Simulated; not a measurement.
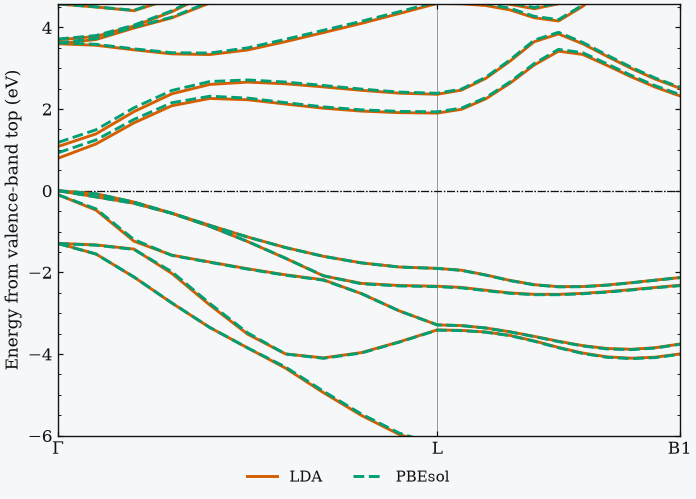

Band structures of Ga₂AsP, space group R3m, 4 atoms in the primitive cell (a = 3.930 Å, c = 19.252 Å (hexagonal axes)), by two methods on the same cell. Each is counted from its own valence-band top.

**How do the methods compare?**

LDA gives a gap of 0.79 eV along the path and PBEsol gives a gap of 0.93 eV along the path. Over the top 3 filled bands the two differ by 0.01 eV on average.

Settings. LDA: all-electron LAPW, no spin polarisation, no spin-orbit coupling, 8×8×8 k mesh, Fermi-Dirac smearing of 0.05 eV. PBEsol: all-electron LAPW, no spin polarisation, no spin-orbit coupling, 8×8×8 k mesh, Fermi-Dirac smearing of 0.05 eV.

In reduced coordinates of the cell that was run, L is (0.5, 0, 0) and B1 is (0.5, 0.188, −0.188). Spin-orbit coupling is left out, which matters for As. LDA, GGA and most meta-GGA functionals understate gaps. The cell comes from a database of computed structures, and whether it is the stable form of this composition wasn't checked.

Wall times with 4 atoms in the input: LDA band structure, 58 s; PBEsol band structure, 62 s. They ran on 2 threads of Intel Xeon Platinum 8259CL (Skylake/Cascade Lake). The times give a sense of scale, and aren't a controlled comparison. The hosts were shared with other jobs. The program was a development build.
